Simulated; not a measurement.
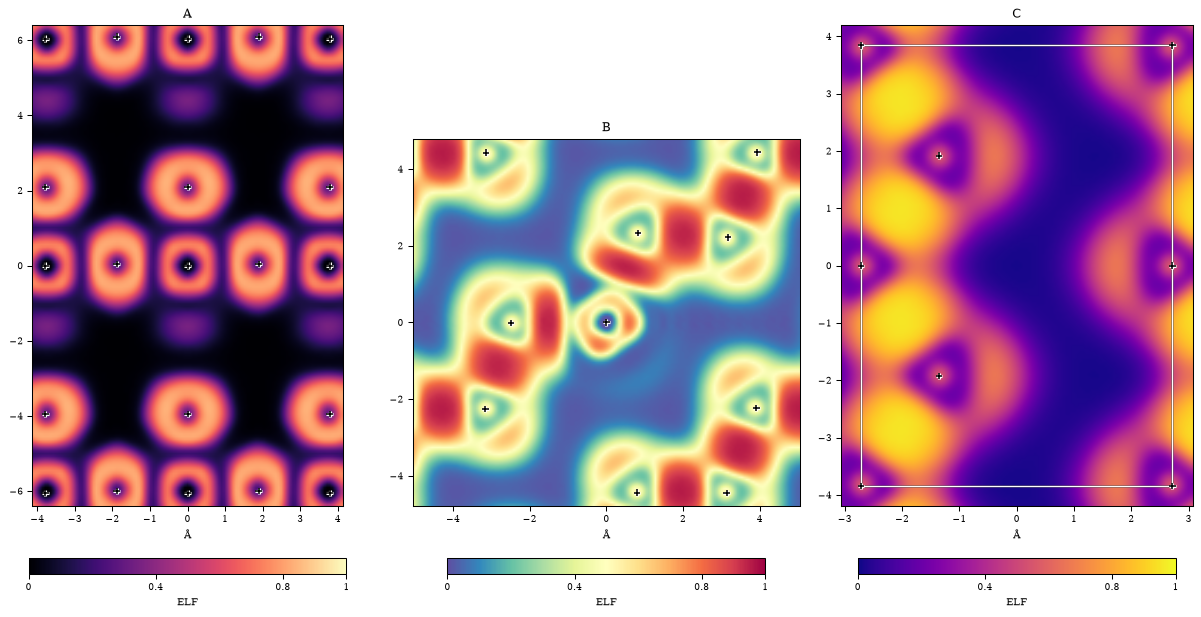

The electron localisation function of 3 systems, each on a plane through atoms (crosses mark nuclei in the plane).

These are results of DFT PBEsol, scalar-relativistic, plane waves, PAW, not measurements.

System 1: TiSi31 (cell with a defect), the (11̄0) plane of the calculation cell. The program warned that a starting moment wasn't kept; spin-polarised, but the moments vanished.

```
Ti Si
1.0
    -5.43383    5.43383   -5.43383
     5.43383   -5.43383   -5.43383
    -5.43383   -5.43383    5.43383
Ti Si
1 31
Direct
  0.00103 0.50042 0.75010
  0.74882 0.49994 0.00289
  0.50054 0.50038 0.25037
  0.25282 0.24823 0.74980
  0.25249 0.49993 0.49876
  0.00009 0.24859 0.00246
  0.74720 0.24662 0.24558
  0.50050 0.99956 0.74964
  0.49625 0.24707 0.49709
  0.25158 0.00433 0.00141
  0.00035 0.99985 0.24988
  0.74900 0.75160 0.74975
  0.74768 0.99636 0.49758
  0.50374 0.75090 0.00101
  0.25123 0.75062 0.25346
  0.00011 0.75245 0.49871
  0.26422 0.76440 0.01410
  0.00032 0.75127 0.24945
  0.74903 0.74835 0.49890
  0.49931 0.49970 0.00135
  0.49980 0.75094 0.74987
  0.25155 0.49957 0.24938
  0.99953 0.49951 0.48558
  0.74862 0.24839 0.99777
  0.73664 0.49904 0.75005
  0.50095 0.25226 0.25058
  0.24827 0.24865 0.49853
  0.99983 0.99902 0.00097
  0.00040 0.23634 0.75006
  0.75215 0.00004 0.25050
  0.50048 0.00013 0.50147
  0.25193 0.99898 0.74993
```

System 2: W3O8, the (110) plane of the conventional cell. Space group Cmmm.

```xyz
22
Lattice="6.4816 0.0000 0.0000 0.0000 10.2081 0.0000 0.0000 0.0000 3.7819" Properties=species:S:1:pos:R:3 pbc="T T T"
W     0.0000    0.0000    0.0000
W     3.2408    5.1041    0.0000
W     0.0000    3.2093    0.0000
W     3.2408    8.3134    0.0000
W     0.0000    6.9988    0.0000
W     3.2408    1.8947    0.0000
O     0.0000    5.1041    0.0000
O     3.2408    0.0000    0.0000
O     0.0000    0.0000    1.8909
O     3.2408    5.1041    1.8909
O     0.0000    3.1525    1.8909
O     3.2408    8.2565    1.8909
O     0.0000    7.0557    1.8909
O     3.2408    1.9516    1.8909
O     1.2257    1.5008    0.0000
O     4.4665    6.6049    0.0000
O     2.0151    3.6033    0.0000
O     5.2558    8.7073    0.0000
O     1.2257    8.7073    0.0000
O     4.4665    3.6033    0.0000
O     2.0151    6.6049    0.0000
O     5.2558    1.5008    0.0000
```

System 3: Si, the (101) plane of the conventional cell. Space group Fd-3m; a cell that goes back to a database of computed crystals (as listed there, or changed since), not necessarily the ambient phase.

```cif
data_structure
_symmetry_space_group_name_H-M 'P 1'
_symmetry_Int_Tables_number 1
_cell_length_a 5.4338
_cell_length_b 5.4338
_cell_length_c 5.4338
_cell_angle_alpha 90.000
_cell_angle_beta 90.000
_cell_angle_gamma 90.000
_cell_volume 160.44
loop_
_atom_site_label
_atom_site_type_symbol
_atom_site_fract_x
_atom_site_fract_y
_atom_site_fract_z
_atom_site_occupancy
Si1 Si 0.75000 0.25000 0.25000 1
Si2 Si 0.25000 0.75000 0.25000 1
Si3 Si 0.25000 0.25000 0.75000 1
Si4 Si 0.75000 0.75000 0.75000 1
Si5 Si 0.50000 0.00000 0.00000 1
Si6 Si 0.00000 0.50000 0.00000 1
Si7 Si 0.00000 0.00000 0.50000 1
Si8 Si 0.50000 0.50000 0.50000 1
```

Match each panel to its system.

Panel A is system 2, W3O8: the plane holds W and O. W–O (1.89 Å): the ELF peaks at about 0.80 in the valence shell of O, 0.5 Å from its nucleus, and drops to about 0.20 between the two atoms. Panel B is system 1, TiSi31: the plane holds Ti and Si. Si–Si (2.34 Å): the ELF peaks at about 0.95 between the atoms: localised, covalent bonding. Panel C is system 3, Si: the plane holds Si. Si–Si (2.35 Å): the ELF peaks at about 0.95 between the atoms, as expected for localised, covalent bonding.

Wall-clock times: PBEsol cell relaxation (2 runs, 2 to 11 atoms), 1.1 to 88 s each on 4 threads of Arm Neoverse V2; PBEsol relaxation (32 atoms), 3.2 min on 4 threads of Arm Neoverse V1. Launch command of the longest: `dft run input.yaml --threads 4 --pin off --max-ram 10240MiB --backend cpu --events-out ev --progress --plain --runs-dir out`. Each time covers all that its run computed. The hosts were shared, and the program was a development build.
